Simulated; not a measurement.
## Run report: TiO2, geometry relaxation (part 2 of 2)

TiO2 (6 atoms in the cell); DFT PBE, scalar-relativistic, plane waves, PAW, no spin polarisation; cutoff 420 eV, 8×8×6 k-mesh, Gaussian smearing of 0.02 eV. The structure derives from a Materials Project entry. It belongs to a series of runs on one base structure; here: relaxed functional: PBE.

Geometry of the input (Å; fractional positions):
```
2.7060  -2.7067  0.0000
2.7060  2.7067  0.0000
-2.6335  0.0000  4.7966
Ti 0.1341  0.8659  0.2500
Ti 0.8659  0.1341  0.7500
O  0.3312  0.0888  0.6671
O  0.6688  0.9112  0.3329
O  0.9112  0.6688  0.8329
O  0.0888  0.3312  0.1671
```

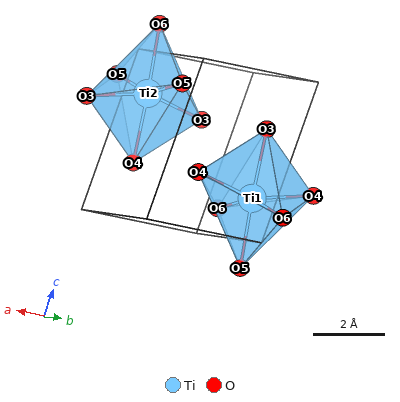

Fig. 1: The geometry at step 3 of the log (polyhedral view of the cell of the calculation, seen at an oblique angle; polyhedra are completed across the faces of the cell; atoms are numbered from 1 in the order of the input).

What the program printed, continued:
```
SCF iter   1: F=—  HF=-7277.499743 eV  |F-HF|=—  |Δ(HF+E_count)|=         —  Δρ=1.46e-4  dr2=1.75e-6  ethr=1.01e-8  ⟨swp⟩=3.5  Hψ=24213  notcnv=0
preconditioner: auto → Resta (q_TF=auto, 2.562 Å⁻¹)  ε∞=8.0  [insulator: Δε(μ)=2.153 eV  Ē_g=9.493 eV  σ=0.020 eV  W_gap=1.00  n_scr=22 (ndim 8)  ℏωp=25.1 eV  f_vac=0.108  D(μ)=0.00/eV (n_scr^D=0)  ε∞_Penn≈8.0]
SCF iter   2: F=—  HF=-7277.499840 eV  |F-HF|=—  |Δ(HF+E_count)|=   9.70e-5  Δρ=7.61e-5  dr2=5.64e-7  ethr=3.65e-9  ⟨swp⟩=2.1  Hψ=5848  notcnv=0
SCF iter   3: F=—  HF=-7277.499863 eV  |F-HF|=—  |Δ(HF+E_count)|=   2.33e-5  Δρ=2.85e-5  dr2=3.00e-7  ethr=1.17e-9  ⟨swp⟩=2.0  Hψ=4911  notcnv=0
SCF iter   4: F=—  HF=-7277.499865 eV  |F-HF|=—  |Δ(HF+E_count)|=   1.73e-6  Δρ=4.41e-6  dr2=1.77e-8  ethr=6.24e-10  ⟨swp⟩=2.0  Hψ=4670  notcnv=0
SCF iter   5: F=—  HF=-7277.499865 eV  |F-HF|=—  |Δ(HF+E_count)|=   4.14e-8  Δρ=1.61e-6  dr2=2.22e-9  ethr=3.69e-11  ⟨swp⟩=2.0  Hψ=4759  notcnv=0
SCF iter   6: F=—  HF=-7277.499865 eV  |F-HF|=—  |Δ(HF+E_count)|=   3.00e-9  Δρ=7.74e-7  dr2=1.25e-10  ethr=4.63e-12  ⟨swp⟩=2.0  Hψ=4944  notcnv=0
SCF iter   7: F=-7277.499865 eV  HF=-7277.499865 eV  |F-HF|=4.55e-12  |Δ(HF+E_count)|=  2.41e-10  Δρ=9.60e-8  dr2=3.75e-12  ethr=1.00e-12  ⟨swp⟩=6.0  Hψ=14981  notcnv=0
SCF 5 converged in 7 iterations: F = -7277.499865 eV  dr2 = 3.75e-12
relax step   5: F+E_penalty+E_count = -7277.49986473 eV  Δ(F+E_penalty+E_count) = +5.712e-4 eV  max|allowed force component| = 2.952e-3 eV/Å  Δτ_max = 0.0000 Å  P = -0.018 GPa  Ω = 69.980 Å³  stress off target by 1.21e-1 GPa  SCF on the basis re-selected at this cell (its energy is not comparable with the rows above)  (7 SCF iters)
basis re-selected at this cell: Δ(F+E_penalty+E_count) = +5.712e-4 eV, ΔP = -0.021 GPa vs the last step (what re-selecting the basis moved, of the pressure what is left beyond the Pulay correction that the steps carried, after the strain that the cell walked since its last selection, with what the two solves' SCF thresholds leave and, on support functions, any second-order correction that the steps lacked; it is no measure of the basis error at this ecutwfc). This SCF's stress stands 1.21e-1 GPa from its target on what of the cell is left free (relax.cell.stress_tol is 5.00e-2 GPa) and its largest allowed force component is 2.95e-3 eV/Å (relax.f_tol is 1.00e-2 eV/Å): not within both, so this SCF does not close the relaxation
Crystal: 6 atoms, lattice volume = 69.990 Å³
iter 1 solved again at ethr=1.31e-7 eV; its pass at ethr=3.10e-3 eV (dr2=6.30e-5 eV) is discarded
SCF iter   1: F=—  HF=-7277.499882 eV  |F-HF|=—  |Δ(HF+E_count)|=         —  Δρ=4.62e-4  dr2=6.26e-5  ethr=1.31e-7  ⟨swp⟩=2.6  Hψ=19408  notcnv=0
preconditioner: auto → Resta (q_TF=auto, 2.562 Å⁻¹)  ε∞=8.0  [insulator: Δε(μ)=2.158 eV  Ē_g=9.495 eV  σ=0.020 eV  W_gap=1.00  n_scr=22 (ndim 8)  ℏωp=25.1 eV  f_vac=0.108  D(μ)=0.00/eV (n_scr^D=0)  ε∞_Penn≈8.0]
SCF iter   2: F=—  HF=-7277.499903 eV  |F-HF|=—  |Δ(HF+E_count)|=   2.19e-5  Δρ=2.46e-4  dr2=1.94e-5  ethr=1.31e-7  ⟨swp⟩=2.0  Hψ=4965  notcnv=0
SCF iter   3: F=—  HF=-7277.499904 eV  |F-HF|=—  |Δ(HF+E_count)|=   3.51e-7  Δρ=6.73e-5  dr2=3.01e-6  ethr=4.05e-8  ⟨swp⟩=2.0  Hψ=4831  notcnv=0
SCF iter   4: F=—  HF=-7277.499903 eV  |F-HF|=—  |Δ(HF+E_count)|=   3.37e-7  Δρ=2.73e-5  dr2=5.08e-7  ethr=6.28e-9  ⟨swp⟩=2.1  Hψ=4891  notcnv=0
SCF iter   5: F=—  HF=-7277.499903 eV  |F-HF|=—  |Δ(HF+E_count)|=   4.60e-8  Δρ=8.02e-6  dr2=4.80e-8  ethr=1.06e-9  ⟨swp⟩=2.2  Hψ=4455  notcnv=0
SCF iter   6: F=-7277.499903 eV  HF=-7277.499903 eV  |F-HF|=3.07e-9  |Δ(HF+E_count)|=   2.17e-8  Δρ=1.72e-6  dr2=2.44e-9  ethr=7.67e-11  ⟨swp⟩=7.9  Hψ=18929  notcnv=0
SCF 6 converged in 6 iterations: F = -7277.499903 eV  dr2 = 2.44e-9
relax step   6: F+E_penalty+E_count = -7277.49990349 eV  Δ(F+E_penalty+E_count) = -3.876e-5 eV  max|allowed force component| = 3.736e-4 eV/Å  Δτ_max = 0.0033 Å  P = +0.006 GPa  Ω = 69.990 Å³  energy of the carried Pulay correction = -4.680e-5 eV  (6 SCF iters, dr2 threshold 3.68e-8 eV, accepted)
iter 1 solved again at ethr=6.85e-9 eV; its pass at ethr=3.10e-3 eV (dr2=3.29e-6 eV) is discarded
SCF iter   1: F=—  HF=-7277.499869 eV  |F-HF|=—  |Δ(HF+E_count)|=         —  Δρ=8.32e-5  dr2=1.17e-7  ethr=6.85e-9  ⟨swp⟩=3.9  Hψ=24874  notcnv=0
SCF iter   2: F=—  HF=-7277.499973 eV  |F-HF|=—  |Δ(HF+E_count)|=   1.04e-4  Δρ=4.22e-5  dr2=3.20e-8  ethr=2.44e-10  ⟨swp⟩=3.0  Hψ=6444  notcnv=0
SCF iter   3: F=—  HF=-7277.500000 eV  |F-HF|=—  |Δ(HF+E_count)|=   2.70e-5  Δρ=4.36e-6  dr2=2.55e-9  ethr=6.67e-11  ⟨swp⟩=2.0  Hψ=4982  notcnv=0
SCF iter   4: F=—  HF=-7277.500000 eV  |F-HF|=—  |Δ(HF+E_count)|=   2.17e-7  Δρ=1.66e-6  dr2=1.52e-9  ethr=5.32e-12  ⟨swp⟩=2.0  Hψ=5244  notcnv=0
SCF iter   5: F=—  HF=-7277.500000 eV  |F-HF|=—  |Δ(HF+E_count)|=  4.46e-10  Δρ=7.18e-7  dr2=1.51e-10  ethr=3.17e-12  ⟨swp⟩=2.0  Hψ=4405  notcnv=0
SCF iter   6: F=-7277.500000 eV  HF=-7277.500000 eV  |F-HF|=1.64e-11  |Δ(HF+E_count)|=  6.13e-10  Δρ=2.79e-7  dr2=1.46e-11  ethr=1.00e-12  ⟨swp⟩=6.0  Hψ=15350  notcnv=0
SCF 7 converged in 6 iterations: F = -7277.500000 eV  dr2 = 1.46e-11
relax step   7: F+E_penalty+E_count = -7277.50000011 eV  Δ(F+E_penalty+E_count) = -9.662e-5 eV  max|allowed force component| = 3.751e-4 eV/Å  Δτ_max = 0.0000 Å  P = +0.007 GPa  Ω = 69.990 Å³  stress off target by 2.47e-2 GPa  SCF on the basis re-selected at this cell (its energy is not comparable with the rows above)  (6 SCF iters)
basis re-selected at this cell: Δ(F+E_penalty+E_count) = -9.662e-5 eV, ΔP = +0.001 GPa vs the last step (what re-selecting the basis moved, of the pressure what is left beyond the Pulay correction that the steps carried, after the strain that the cell walked since its last selection, with what the two solves' SCF thresholds leave and, on support functions, any second-order correction that the steps lacked; it is no measure of the basis error at this ecutwfc). This SCF's stress stands 2.47e-2 GPa from its target on what of the cell is left free (relax.cell.stress_tol is 5.00e-2 GPa) and its largest allowed force component is 3.75e-4 eV/Å (relax.f_tol is 1.00e-2 eV/Å): within both
SCF converged after 6 iterations
Free energy (F): -7277.500000 eV
Harris-Foulkes:  -7277.500000 eV  (|F-HF|=1.64e-11)
Internal energy: -7277.500000 eV  (E = F + TS)
E sigma→0 (E₀):  -7277.500000 eV
Fermi energy:    8.020296 eV
--- Per-component energies (eV) ---
  E_band       = -471.287411
  E_kinetic    = 1244.861051
  E_local      = -3616.065942  (includes V_loc(G=0)·N_el)
  E_nonlocal   = 196.374677
  E_hartree    = 1401.043481
  E_xc         = -492.100157
  E_vxc        = -623.121082  (∫ρ·V_xc dr)
  E_paw        = -2721.734048  (= ΣΔE_a)
  E_vpaw       = -475.433255  (= ΣTr[D̂ρ^β])
  E_aug_tail   = 0.010154  (compensation charges beyond the density's cutoff)
  E_ewald      = -3289.889216
  E_smearing   = -0.000000  (= −TS)
  E_closure    = 0.000000  (closes the sum)
  Σ components = -7277.500000   (vs F -7277.500000, Δ=0.00e0)
--- Forces (eV/Å), atoms counted from 1 ---
  atom   1  Ti     0.00000000     0.00025125     0.00000000
  atom   2  Ti    -0.00000000    -0.00025125    -0.00000000
  atom   3  O     -0.00010050    -0.00037515    -0.00030972
  atom   4  O      0.00010050     0.00037515     0.00030972
  atom   5  O      0.00010050    -0.00037515     0.00030972
  atom   6  O     -0.00010050     0.00037515    -0.00030972
  max |Σ_I F_I| component: 0.00e0 eV/Å
--- Stress (GPa, compression-positive) ---
        0.002350       0.000000      -0.014052
        0.000000       0.002705      -0.000000
       -0.014052      -0.000000       0.015871
  P = ⅓ Tr σ = 0.0070 GPa (0.070 kbar)
--- Band table (eV; the first three rows and the last of 114) ---
  k-point 0: bands = ["-49.4290", "-49.3773", "-25.8693", "-25.6530", "-25.6530", "-25.5910", "-25.5910", "-25.5143", "-10.5819", "-9.5621", "-9.4891", "-9.1081", "3.0918", "3.1960", "3.1960", "3.5982", "4.9841", "4.9841", "5.0115", "6.1811", "6.1811", "6.1900", "6.5541", "6.5541", "9.0995", "9.7671", "10.9563", "10.9563", "10.9618", "10.9618"]
  k-point 1: bands = ["-49.4256", "-49.3807", "-25.8462", "-25.6591", "-25.6591", "-25.5847", "-25.5847", "-25.5388", "-10.5083", "-9.5947", "-9.5037", "-9.1455", "3.1697", "3.2147", "3.2147", "3.4815", "4.9887", "4.9887", "5.2203", "6.0277", "6.0278", "6.0334", "6.6798", "6.6798", "9.1416", "9.7196", "10.8104", "10.8104", "11.1093", "11.1093"]
  k-point 2: bands = ["-49.4161", "-49.3903", "-25.7826", "-25.6691", "-25.6691", "-25.6052", "-25.5746", "-25.5746", "-10.3079", "-9.7730", "-9.4526", "-9.2408", "3.2534", "3.2534", "3.3053", "3.3561", "4.9991", "4.9991", "5.5213", "5.7666", "5.8240", "5.8240", "6.8219", "6.8219", "9.2585", "9.5919", "10.7143", "10.7143", "11.2100", "11.2100"]
  k-point 113: bands = ["-49.3993", "-49.3993", "-25.8310", "-25.8310", "-25.6987", "-25.6987", "-25.5492", "-25.5492", "-9.2618", "-9.2618", "-8.9553", "-8.9553", "2.6594", "2.6594", "2.8709", "2.8709", "3.3153", "3.3153", "4.4055", "4.4055", "4.9965", "4.9965", "6.9206", "6.9206", "10.2046", "10.2046", "10.6734", "10.6734", "11.7612", "11.7612"]
--- Relaxed structure (5 steps of the walk, 5 accepted, 2 SCFs on fresh bases) ---
  F+E_penalty+E_count = -7277.50000011 eV   max|allowed force component| = 3.751e-4 eV/Å   (the final SCF, on the basis selected at the relaxed cell)
  cell:  # Å, volume = 69.9901 Å³
    - [2.686210705672203, -2.6862766344247277, -0.01957086943274773]
    - [2.686210705672203, 2.6862766344247277, -0.01957086943274773]
    - [-2.6489295856456017, 0.0, 4.869010614981024]
  atoms:
    - { symbol: Ti, position: [0.1251062080495105, 0.8748937919504896, 0.24999999999999997] }
    - { symbol: Ti, position: [0.8748937919504896, 0.12510620804951061, 0.75] }
    - { symbol: O, position: [0.3314176481572412, 0.08163083211188202, 0.6629501916946645] }
    - { symbol: O, position: [0.6685823518427589, 0.9183691678881181, 0.3370498083053354] }
    - { symbol: O, position: [0.9183691678881181, 0.6685823518427589, 0.8370498083053355] }
    - { symbol: O, position: [0.08163083211188202, 0.3314176481572412, 0.16295019169466454] }
```

Trajectory as extended XYZ (Å, eV, eV/Å), 7 frames, from step=1 to step=7:
```
6
Lattice="2.7060 -2.7067 0.0000 2.7060 2.7067 0.0000 -2.6335 0.0000 4.7966" Properties=species:S:1:pos:R:3:forces:R:3 step=1 energy=-7277.48736 pressure_GPa=-1.66
Ti    2.0477    1.9807    1.1992    0.0000   0.0508   0.0000
Ti    0.7309   -1.9807    3.5975    0.0000  -0.0508   0.0000
O    -0.6205   -0.6563    3.2001    0.0095  -0.0353  -0.1228
O     3.3990    0.6563    1.5966   -0.0095   0.0353   0.1228
O     2.0823   -0.6563    3.9949   -0.0095  -0.0353   0.1228
O     0.6963    0.6563    0.8018    0.0095   0.0353  -0.1228
6
Lattice="2.6984 -2.6984 -0.0054 2.6984 2.6984 -0.0054 -2.6356 0.0000 4.8138" Properties=species:S:1:pos:R:3:forces:R:3 step=2 energy=-7277.49509 pressure_GPa=-0.53
Ti    2.0395    1.9810    1.1981    0.0000   0.0570   0.0000
Ti    0.7217   -1.9810    3.6050    0.0000  -0.0570   0.0000
O    -0.6250   -0.6591    3.2010   -0.0227  -0.0032  -0.0407
O     3.3861    0.6591    1.6021    0.0227   0.0032   0.0407
O     2.0683   -0.6591    4.0090    0.0227  -0.0032   0.0407
O     0.6928    0.6591    0.7940   -0.0227   0.0032  -0.0407
6
Lattice="2.6898 -2.6907 -0.0140 2.6898 2.6907 -0.0140 -2.6425 0.0000 4.8476" Properties=species:S:1:pos:R:3:forces:R:3 step=3 energy=-7277.49831 pressure_GPa=0.12
Ti    2.0291    1.9840    1.1979    0.0000   0.0622   0.0000
Ti    0.7079   -1.9840    3.6217    0.0000  -0.0622   0.0000
O    -0.6370   -0.6652    3.2096   -0.0196   0.0053   0.0256
O     3.3740    0.6652    1.6100    0.0196  -0.0053  -0.0256
O     2.0528   -0.6652    4.0338    0.0196   0.0053  -0.0256
O     0.6843    0.6652    0.7858   -0.0196  -0.0053   0.0256
6
Lattice="2.6874 -2.6876 -0.0171 2.6874 2.6876 -0.0171 -2.6457 0.0000 4.8614" Properties=species:S:1:pos:R:3:forces:R:3 step=4 energy=-7277.50044 pressure_GPa=0.00
Ti    2.0259    2.0118    1.1982    0.0000   0.0033   0.0000
Ti    0.7031   -2.0118    3.6289    0.0000  -0.0033   0.0000
O    -0.6433   -0.6696    3.2171   -0.0014   0.0006  -0.0013
O     3.3723    0.6696    1.6100    0.0014  -0.0006   0.0013
O     2.0494   -0.6696    4.0407    0.0014   0.0006   0.0013
O     0.6796    0.6696    0.7864   -0.0014  -0.0006  -0.0013
6
Lattice="2.6874 -2.6876 -0.0171 2.6874 2.6876 -0.0171 -2.6457 0.0000 4.8614" Properties=species:S:1:pos:R:3:forces:R:3 step=5 energy=-7277.49986 pressure_GPa=-0.02
Ti    2.0259    2.0118    1.1982    0.0000   0.0030   0.0000
Ti    0.7031   -2.0118    3.6289    0.0000  -0.0030   0.0000
O    -0.6433   -0.6696    3.2171   -0.0013   0.0006  -0.0015
O     3.3723    0.6696    1.6100    0.0013  -0.0006   0.0015
O     2.0494   -0.6696    4.0407    0.0013   0.0006   0.0015
O     0.6796    0.6696    0.7864   -0.0013  -0.0006  -0.0015
6
Lattice="2.6862 -2.6863 -0.0196 2.6862 2.6863 -0.0196 -2.6489 0.0000 4.8690" Properties=species:S:1:pos:R:3:forces:R:3 step=6 energy=-7277.49990 pressure_GPa=0.01
Ti    2.0240    2.0141    1.1977    0.0000   0.0003   0.0000
Ti    0.6995   -2.0141    3.6322    0.0000  -0.0003   0.0000
O    -0.6466   -0.6710    3.2198   -0.0001  -0.0004  -0.0003
O     3.3701    0.6710    1.6100    0.0001   0.0004   0.0003
O     2.0456   -0.6710    4.0445    0.0001  -0.0004   0.0003
O     0.6779    0.6710    0.7853   -0.0001   0.0004  -0.0003
6
Lattice="2.6862 -2.6863 -0.0196 2.6862 2.6863 -0.0196 -2.6489 0.0000 4.8690" Properties=species:S:1:pos:R:3:forces:R:3 step=7 energy=-7277.50000 pressure_GPa=0.01
Ti    2.0240    2.0141    1.1977    0.0000   0.0003   0.0000
Ti    0.6995   -2.0141    3.6322    0.0000  -0.0003   0.0000
O    -0.6466   -0.6710    3.2198   -0.0001  -0.0004  -0.0003
O     3.3701    0.6710    1.6100    0.0001   0.0004   0.0003
O     2.0456   -0.6710    4.0445    0.0001  -0.0004   0.0003
O     0.6779    0.6710    0.7853   -0.0001   0.0004  -0.0003
```

Key numbers:

```csv
quantity,value
outcome,converged
space group (tolerance 0.01 Å),C2/c (15) → I4₁/amd (141)
electrons treated,48
free energy,−7277.5000 eV
Fermi energy,8.020 eV
gap on the k-point mesh,2.16 eV
pressure,0.01 GPa
final volume,69.99 Å³
largest force (length of the vector) at the end,under 0.001 eV/Å
final cell,"a = 3.799 Å, b = 3.799 Å, c = 5.543 Å, α = 110.03°, β = 110.03°, γ = 90.00°"
hardware,"1 thread of AMD EPYC (Zen 5), 128 GiB of memory available, shared host"
wall time,34 s
peak memory,0.55 GiB
```
